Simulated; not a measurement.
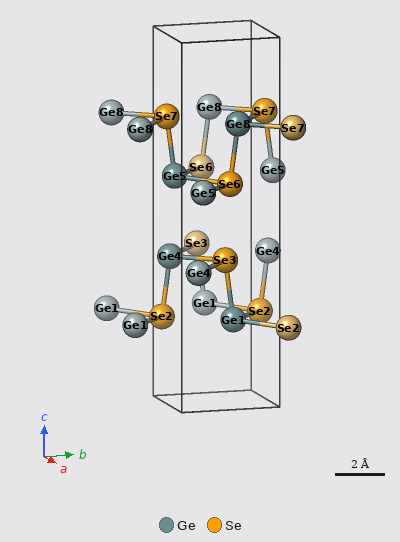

Figure 1. The structure as given in the input (ball-and-stick view of the cell of the calculation, with the vacuum cut short, seen slightly off an axis; neighbours outside the cell are drawn fainter; atoms are numbered from 1 in the order of the input).

## GeSe: single-point calculation

The run: single-point calculation of GeSe (slab, 8 atoms in the cell). Method and program: DFT PBE+D3(BJ), scalar-relativistic, plane waves, PAW, PAW set soft_1, no spin polarisation.

The structure derives from an entry of the Crystallography Open Database. Figures and captions count atoms from 1; the log counts them from 0 in places.

Input
```yaml
crystal:
  lattice:
    - [3.962857228, 0.0, 0.0]
    - [0.0, 4.2334887882, 0.0]
    - [0.0, 0.0, 22.7020386068]
  atoms:
    - { symbol: Ge, position: [0.75, 0.5989648957, 0.2021365151] }
    - { symbol: Se, position: [0.25, 0.0174857412, 0.198220084] }
    - { symbol: Se, position: [0.75, 0.5174857412, 0.3127921429] }
    - { symbol: Ge, position: [0.25, 0.0989648957, 0.3088757118] }
    - { symbol: Ge, position: [1.4166666667, 1.0989648957, 0.462510458] }
    - { symbol: Se, position: [0.9166666667, 0.5174857412, 0.4585940269] }
    - { symbol: Se, position: [1.4166666667, 1.0174857412, 0.5731660857] }
    - { symbol: Ge, position: [0.9166666667, 0.5989648957, 0.5692496546] }
basis:
  ecutwfc: 420
kpoints:
  mp_grid: { grid: [7, 6, 1] }
hamiltonian:
  xc: pbe
  pseudopotentials: { kind: paw, paw: { folder: soft_1 } }
  dispersion: d3bj
scf:
  occupations: { method: gaussian, width: 0.05 }
output:
  forces: true
  eigenvalues: true
  write_density: true
  write_potential: true
  elf: true
  volumetric_format: npy
efield:
  axis: 3
  dipole_correction: true
  ramp_width: 0.04
```

Run on 2 threads of Arm Neoverse V2, 24 GiB of memory available, shared host.

Run as:
```bash
dft run input.yaml --threads 2 --pin off --max-ram 6144MiB --backend cpu --events-out ev --progress --plain --runs-dir out
```

Output
```
Engine: dft, aarch64-unknown-linux-gnu
Pseudopotentials: kind: paw
Pseudopotential: Ge, paw, valence charge 14, recommended cutoff 420 eV (normal), [file]
Pseudopotential: Se, paw, valence charge 16, recommended cutoff 420 eV (normal), [file]
Functional definition: PBE
  parameter kappa = 0.804
  parameter beta = 0.06672455060314922
  exchange = pbe_x(kappa = kappa, mu = beta*pi^2/3)
  correlation = pbe_c(beta = beta)
Crystal: 8 atoms, lattice volume = 380.866 Å³
Basis set: ecut = 420 eV, 7421 PW (Γ), exchange–correlation on 54×60×320 points (8 copies of the dense FFT grid, shifted against one another)
Bands: 72, of which v1, the nominal top of the filled ones, is band 60 counted from 1 (59 counted from 0)
Symmetry: 1 space group operations
k-points: 22 of 42 (time reversal used)
Non-local potential: Ge, projectors of the file, l = 0: 2, l = 1: 2, l = 2: 3, l = 3: 1
Non-local potential: Se, projectors of the file, l = 0: 2, l = 1: 2, l = 2: 3, l = 3: 1
PAW form: soft (Blöchl's): semilocal exchange-correlation on the pseudo side does not see the compensation charge
PAW one-centre angular grid: Ge, 590 points (default); XC on 64 Gauss nodes
PAW one-centre angular grid: Se, 590 points (default); XC on 64 Gauss nodes
Initial density: superposition of atomic densities (neutral atoms: chi_scale 0, normalization atom)
Initial wavefunctions: pseudopotential atomic-orbital guess
Functional: x = pbe(κ = 0.804, μ = 0.2195149727645171), c = pbe(β = 0.06672455060314922)
iter 1 solved again at ethr=1.50e-3 eV; its pass at ethr=3.10e-3 eV (dr2=1.81e0 eV) is discarded
SCF iter   1: F=—  HF=-39060.590533 eV  |F-HF|=—  |Δ(HF+E_count)|=         —  Δρ=1.77e-2  dr2=1.81e0  ethr=1.50e-3  p=-0.000 e·Å  D=-1.67e-6 V/Å  ΔV_dip=0.00 eV  dr2_dipole=9.52e-11  V_vac-E_F(+/−)=5.13/5.13 eV  ⟨swp⟩=1.3  Hψ=7841  notcnv=0
efield: sawtooth ramp at fractional position 0.8657 (placed from the atoms, in the widest stretch of the axis that holds none; the zero of the levels goes with the place), width 0.0400; the density the first Hamiltonian is built on has a dipole p = -0.000 e·Å; the dipole correction subtracts the counter field D = -1.67e-6 V/Å, which shifts the + side's vacuum level by +0.00 eV against the − side's; the planar-averaged density in the ramp window peaks in size at 2.5e-6 e/Å³
preconditioner: auto → Resta (q_TF=auto, 2.251 Å⁻¹)  ε∞=2.7  [insulator: Δε(μ)=1.174 eV  Ē_g=9.167 eV  σ=0.050 eV  W_gap=1.00  n_scr=84 (ndim 8)  ℏωp=12.0 eV  f_vac=0.472  D(μ)=0.00/eV (n_scr^D=0)  ε∞_Penn≈2.7  vacuum switching on, ρ_ref=6.1e-3 e/Å³]
SCF iter   2: F=—  HF=-39060.193549 eV  |F-HF|=—  |Δ(HF+E_count)|=   3.97e-1  Δρ=8.47e-3  dr2=2.45e-1  ethr=1.50e-3  p=-0.000 e·Å  D=-2.43e-5 V/Å  ΔV_dip=0.00 eV  dr2_dipole=5.27e-8  V_vac-E_F(+/−)=4.65/4.65 eV  ⟨swp⟩=2.9  Hψ=2429  notcnv=0  defer=4
SCF iter   3: F=—  HF=-39060.178907 eV  |F-HF|=—  |Δ(HF+E_count)|=   1.46e-2  Δρ=3.38e-3  dr2=7.21e-2  ethr=2.04e-4  p=0.000 e·Å  D=2.34e-5 V/Å  ΔV_dip=-0.00 eV  dr2_dipole=1.21e-7  V_vac-E_F(+/−)=4.42/4.42 eV  ⟨swp⟩=2.2  Hψ=3177  notcnv=0  defer=135
SCF iter   4: F=—  HF=-39060.184419 eV  |F-HF|=—  |Δ(HF+E_count)|=   5.51e-3  Δρ=1.57e-3  dr2=7.12e-2  ethr=6.01e-5  p=-0.000 e·Å  D=-6.79e-5 V/Å  ΔV_dip=0.00 eV  dr2_dipole=6.32e-7  V_vac-E_F(+/−)=4.09/4.09 eV  ⟨swp⟩=2.1  Hψ=1813  notcnv=0  defer=135
SCF iter   5: F=—  HF=-39060.179069 eV  |F-HF|=—  |Δ(HF+E_count)|=   5.35e-3  Δρ=5.72e-4  dr2=3.46e-3  ethr=5.93e-5  p=0.000 e·Å  D=2.51e-5 V/Å  ΔV_dip=-0.00 eV  dr2_dipole=1.17e-7  V_vac-E_F(+/−)=4.14/4.14 eV  ⟨swp⟩=2.0  Hψ=1777  notcnv=0  defer=135
SCF iter   6: F=—  HF=-39060.179510 eV  |F-HF|=—  |Δ(HF+E_count)|=   4.40e-4  Δρ=2.11e-4  dr2=1.98e-4  ethr=2.88e-6  p=-0.000 e·Å  D=-3.53e-5 V/Å  ΔV_dip=0.00 eV  dr2_dipole=1.77e-7  V_vac-E_F(+/−)=4.09/4.09 eV  ⟨swp⟩=2.0  Hψ=1720  notcnv=0  defer=135
SCF iter   7: F=—  HF=-39060.179692 eV  |F-HF|=—  |Δ(HF+E_count)|=   1.82e-4  Δρ=5.74e-5  dr2=2.02e-5  ethr=1.65e-7  p=0.000 e·Å  D=1.80e-4 V/Å  ΔV_dip=-0.00 eV  dr2_dipole=5.27e-6  V_vac-E_F(+/−)=4.07/4.07 eV  ⟨swp⟩=2.0  Hψ=2769  notcnv=0  defer=135
SCF iter   8: F=—  HF=-39060.179685 eV  |F-HF|=—  |Δ(HF+E_count)|=   6.37e-6  Δρ=2.61e-5  dr2=1.15e-5  ethr=1.68e-8  p=-0.000 e·Å  D=-2.22e-4 V/Å  ΔV_dip=0.01 eV  dr2_dipole=7.60e-6  V_vac-E_F(+/−)=4.07/4.06 eV  ⟨swp⟩=2.0  Hψ=2896  notcnv=0  defer=135
SCF iter   9: F=—  HF=-39060.179686 eV  |F-HF|=—  |Δ(HF+E_count)|=   4.11e-7  Δρ=1.69e-5  dr2=5.34e-6  ethr=9.61e-9  p=0.000 e·Å  D=1.50e-4 V/Å  ΔV_dip=-0.00 eV  dr2_dipole=3.58e-6  V_vac-E_F(+/−)=4.06/4.06 eV  ⟨swp⟩=2.0  Hψ=1693  notcnv=0  defer=135
SCF iter  10: F=—  HF=-39060.179685 eV  |F-HF|=—  |Δ(HF+E_count)|=   1.46e-7  Δρ=7.66e-6  dr2=9.24e-7  ethr=4.45e-9  p=0.000 e·Å  D=6.00e-5 V/Å  ΔV_dip=-0.00 eV  dr2_dipole=5.78e-7  V_vac-E_F(+/−)=4.06/4.06 eV  ⟨swp⟩=2.0  Hψ=1620  notcnv=0  defer=135
SCF iter  11: F=-39060.179686 eV  HF=-39060.179686 eV  |F-HF|=9.04e-8  |Δ(HF+E_count)|=   1.33e-7  Δρ=2.32e-6  dr2=8.47e-8  ethr=8.33e-11  p=0.000 e·Å  D=1.62e-5 V/Å  ΔV_dip=-0.00 eV  dr2_dipole=4.85e-8  V_vac-E_F(+/−)=4.06/4.06 eV  ⟨swp⟩=13.7  Hψ=11441  notcnv=0
WARN: dispersion: an atom stands within reach of a switch of its C6 between two reference coordination numbers of its element: through that C6 alone, e_disp changes by 0.025 eV or more while the distances to its neighbours run over a stretch of 0.05 Å that contains this geometry (sites counted from 0 in the run's list of atoms or, in a supercell that it derives, in that cell's: here a list of 8) — site 3 (Ge): coordination number 3.259 (about 3.02 to 3.50 with every neighbour 0.05 Å farther or nearer), switch near 3.408 between the references 2.919 (weight 0.76) and 3.897 (weight 0.24), e_disp changing by some 0.03 eV; site 4 (Ge): coordination number 3.259 (about 3.02 to 3.50 with every neighbour 0.05 Å farther or nearer), switch near 3.408 between the references 2.919 (weight 0.76) and 3.897 (weight 0.24), e_disp changing by some 0.03 eV; some 0.06 eV in sum. This is how the published method behaves, and the energy and the forces stay consistent. Where you compare this geometry's total energy with another's, compare their components.e_disp too, and, where the geometries are yours to choose, keep both on one side of the switch, which a site's coordination number tells: a relaxation that ends in reach of it can search the other side under relax.adjacent_minimum: search, except where no move that the cell, the constraints and the symmetry allow carries the atom there
SCF 1 converged in 11 iterations: F = -39060.179686 eV  dr2 = 8.47e-8
  greatest PAW one-centre occupation: 1.000 electrons in one spin orbital (limit 2), on the Se atom at site 5 (counted from 0), in its partial waves of l = 2
```

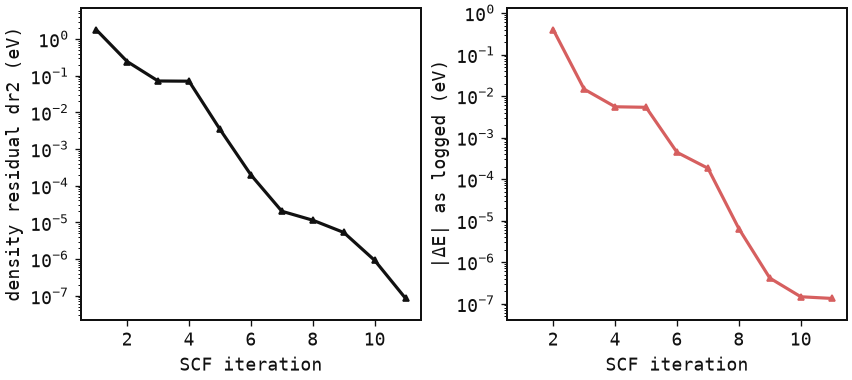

Figure 2. Convergence of the self-consistent field: density residual dr2 and size of the energy change against the SCF iteration. The residual falls at every step.

```
SCF converged after 11 iterations
Free energy (F): -39060.179686 eV
Harris-Foulkes:  -39060.179686 eV  (|F-HF|=9.04e-8)
Internal energy: -39060.179686 eV  (E = F + TS)
E sigma→0 (E₀):  -39060.179686 eV
Fermi energy:    2.192503 eV
Dipole field:    D = -0.000198 V/Å  (p = -0.000418 e·Å, saw-weighted, corrected)
Work function:   Φ+ = 4.0647 eV   Φ− = 4.0602 eV
Levels:          The Fermi level and band energies are counted from a zero that moves with the ramp; work functions are not
--- Per-component energies (eV) ---
  E_band       = -2905.268265
  E_kinetic    = 804.246427
  E_local      = -94963.933820  (includes V_loc(G=0)·N_el)
  E_nonlocal   = -567.481842
  E_hartree    = 47156.844289
  E_xc         = -627.418853
  E_vxc        = -620.712092  (∫ρ·V_xc dr)
  E_paw        = -16546.875850  (= ΣΔE_a)
  E_vpaw       = -1871.078212  (= ΣTr[D̂ρ^β])
  E_aug_tail   = -0.001497  (compensation charges beyond the density's cutoff)
  E_efield     = 0.000000  (sawtooth field / dipole correction)
  E_vefield    = 0.000000  (∫n·V_field dr)
  E_ewald      = 25686.719360
  E_disp       = -2.277898  (pairwise vdW)
  E_smearing   = -0.000000  (= −TS)
  E_closure    = -0.000000  (closes the sum)
  Σ components = -39060.179686   (vs F -39060.179686, Δ=0.00e0)
--- Forces (eV/Å), atoms counted from 1 ---
  atom   1  Ge    -0.00664561    -0.03347654    -0.03109022
  atom   2  Se    -0.02247653     0.00438802     0.00602128
  atom   3  Se    -0.05929876     0.03974349    -0.15813509
  atom   4  Ge    -0.00432897    -0.01065745     0.10422671
  atom   5  Ge     0.00432558    -0.01065748    -0.10439931
  atom   6  Se     0.05929718     0.03978599     0.15829181
  atom   7  Se     0.02247755     0.00435836    -0.00583963
  atom   8  Ge     0.00664852    -0.03348568     0.03096224
  max |Σ_I F_I| component: 3.78e-5 eV/Å
--- Band table (eV; the first three rows and the last of 22) ---
  k-point 0: bands = ["-45.8660", "-45.8659", "-45.8657", "-45.8655", "-45.8516", "-45.8512", "-45.8512", "-45.8507", "-45.8462", "-45.8453", "-45.8413", "-45.8412", "-45.8348", "-45.8345", "-45.8298", "-45.8294", "-45.8249", "-45.8244", "-45.8180", "-45.8175", "-22.8959", "-22.8955", "-22.8949", "-22.8945", "-22.8751", "-22.8698", "-22.8613", "-22.8607", "-22.8548", "-22.8524", "-22.8321", "-22.8317", "-22.8311", "-22.8308", "-22.8056", "-22.8052", "-22.7962", "-22.7958", "-22.7886", "-22.7882", "-12.5137", "-12.3857", "-11.1783", "-10.9730", "-5.7376", "-5.5205", "-4.3983", "-4.1112", "-2.6765", "-1.8751", "-1.8217", "-1.6234", "-1.6072", "-1.5421", "-0.3418", "-0.2342", "-0.1423", "-0.0043", "0.5653", "1.3836", "2.8547", "4.2862", "4.4393", "4.5997", "5.1369", "5.3269", "5.8091", "5.8770", "5.9273", "6.4967", "6.5992", "7.0538"]
  k-point 1: bands = ["-45.8660", "-45.8659", "-45.8657", "-45.8655", "-45.8516", "-45.8512", "-45.8512", "-45.8507", "-45.8462", "-45.8452", "-45.8413", "-45.8412", "-45.8348", "-45.8345", "-45.8298", "-45.8293", "-45.8249", "-45.8244", "-45.8180", "-45.8176", "-22.8960", "-22.8959", "-22.8949", "-22.8943", "-22.8744", "-22.8692", "-22.8614", "-22.8608", "-22.8549", "-22.8524", "-22.8323", "-22.8320", "-22.8309", "-22.8306", "-22.8051", "-22.8048", "-22.7962", "-22.7959", "-22.7887", "-22.7884", "-12.3769", "-12.2482", "-11.1635", "-10.9701", "-6.1381", "-5.9079", "-4.8877", "-4.6203", "-2.6510", "-1.7267", "-1.4251", "-1.4224", "-1.3580", "-1.1873", "-0.1425", "-0.0672", "0.3000", "0.4029", "0.6128", "1.1716", "2.8921", "4.3452", "4.3746", "4.6292", "4.7338", "4.8626", "5.0070", "5.0839", "6.0813", "6.2197", "6.2476", "6.3299"]
  k-point 2: bands = ["-45.8660", "-45.8659", "-45.8656", "-45.8655", "-45.8517", "-45.8512", "-45.8512", "-45.8507", "-45.8461", "-45.8452", "-45.8413", "-45.8412", "-45.8348", "-45.8345", "-45.8298", "-45.8293", "-45.8249", "-45.8244", "-45.8180", "-45.8176", "-22.8966", "-22.8965", "-22.8948", "-22.8939", "-22.8730", "-22.8679", "-22.8615", "-22.8610", "-22.8551", "-22.8526", "-22.8329", "-22.8325", "-22.8305", "-22.8302", "-22.8043", "-22.8039", "-22.7962", "-22.7959", "-22.7890", "-22.7887", "-12.0086", "-11.8751", "-11.2216", "-11.0607", "-6.6735", "-6.4104", "-5.8585", "-5.5904", "-2.2548", "-1.3337", "-0.9253", "-0.9172", "-0.8433", "-0.3792", "-0.0225", "0.0308", "0.2489", "0.7309", "1.4117", "1.6821", "2.9945", "3.2265", "3.2777", "3.9251", "4.0306", "4.3351", "4.5226", "4.7426", "4.8766", "4.9415", "5.1803", "6.5315"]
  k-point 21: bands = ["-45.8660", "-45.8660", "-45.8655", "-45.8653", "-45.8517", "-45.8512", "-45.8510", "-45.8505", "-45.8462", "-45.8452", "-45.8413", "-45.8412", "-45.8347", "-45.8344", "-45.8298", "-45.8293", "-45.8250", "-45.8245", "-45.8179", "-45.8175", "-22.8999", "-22.8995", "-22.8904", "-22.8895", "-22.8738", "-22.8687", "-22.8632", "-22.8623", "-22.8539", "-22.8513", "-22.8357", "-22.8354", "-22.8260", "-22.8256", "-22.8046", "-22.8042", "-22.7979", "-22.7976", "-22.7874", "-22.7871", "-11.4785", "-11.3469", "-11.0934", "-10.9713", "-6.7061", "-6.4421", "-6.3000", "-6.0598", "-2.2080", "-2.0307", "-1.8800", "-1.3068", "-1.2199", "-1.0420", "-0.9336", "-0.4219", "-0.0332", "0.4374", "0.5960", "1.0214", "3.1125", "3.4533", "3.8130", "3.9994", "4.1990", "4.6377", "4.8971", "4.9621", "5.2631", "5.7222", "5.9095", "6.1133"]
```

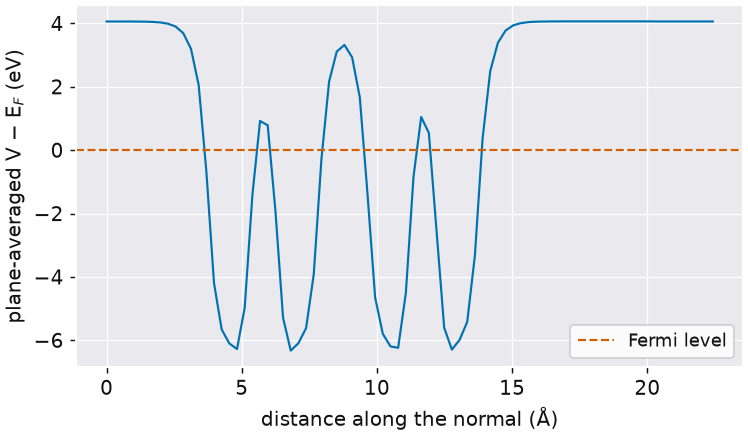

Figure 3. Plane average of the electrostatic potential energy of an electron across the cell, from the Fermi level. The vacuum level lies 4.06 eV above the Fermi level.

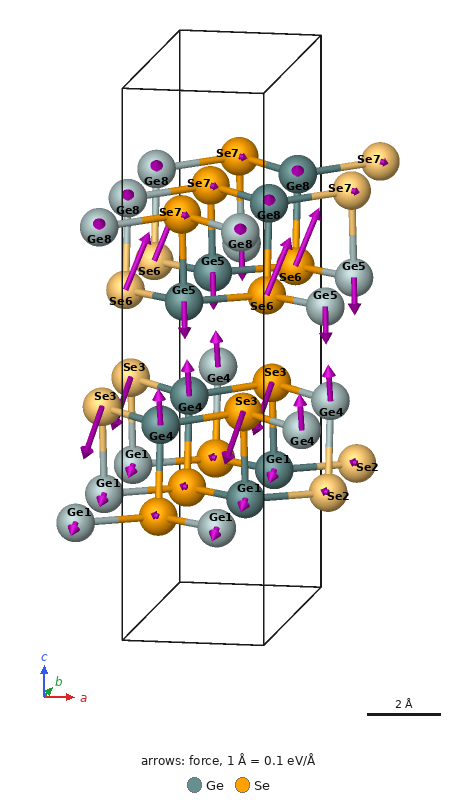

Figure 4. Forces on the atoms as pink arrows (ball-and-stick view of the 1 × 2 repeat of the cell, with the vacuum cut short, seen slightly off an axis; neighbours outside the cell are drawn fainter; atoms are numbered from 1 in the order of the input). The largest act on Se3, Se6 (0.17 eV/Å); Ge4, Ge5 (0.11 eV/Å). The geometry is not a stationary point of this energy.

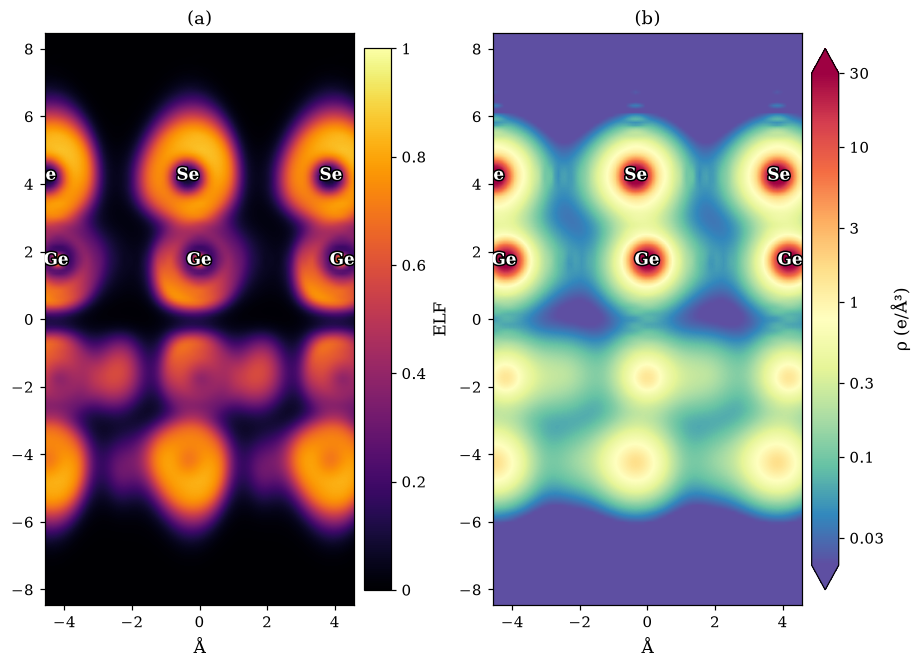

Figure 5. (a) electron localisation function; (b) valence charge density (pseudo) on the (100) plane of the calculation cell, a cut from vacuum to vacuum. Ge–Se (2.54 Å): ρ at the midpoint is about 0.49 e/Å³, with its minimum of 0.44 e/Å³ about 1.1 Å from Ge; the ELF is about 0.70 at the midpoint. The density dies away to nearly zero in the vacuum. The strong features right at Ge lie inside the PAW spheres (semicore, d or f shells) and say nothing about bonding. Core electrons are frozen (PAW), so the fields are smoothed inside the atomic spheres.

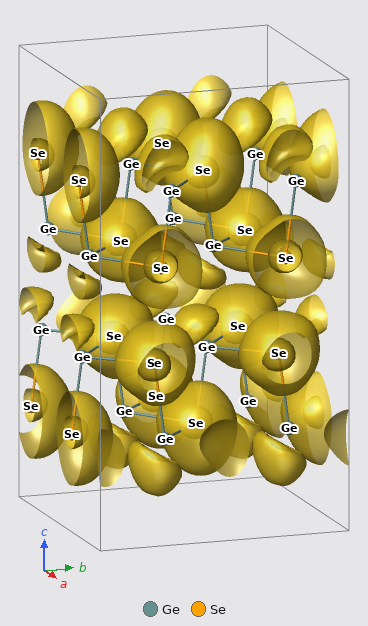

Figure 6. Isosurface of the ELF at 0.6 (yellow), seen slightly off an axis. Core shells and regions of very low density are left out. Sticks mark near contacts. Counts are for one cell; the picture repeats the cell along the surface. Profiles from the grid: Ge–Se (2.54 Å): the ELF is about 0.70 at the midpoint. Ge–Se (2.66 Å): the ELF is about 0.60 at the midpoint.

Summary

- outcome: converged
- electrons treated: 120
- free energy: −39060.1797 eV
- work function, top face: 4.06 eV
- work function, bottom face: 4.06 eV
- Fermi energy: 2.193 eV
- gap on the k-point mesh: 1.02 eV
- work function (upper face): 4.06 eV
- largest force (length of the vector): 0.174 eV/Å
- wall time: 44 s (CPU time 87 s)
- peak memory: 0.84 GiB
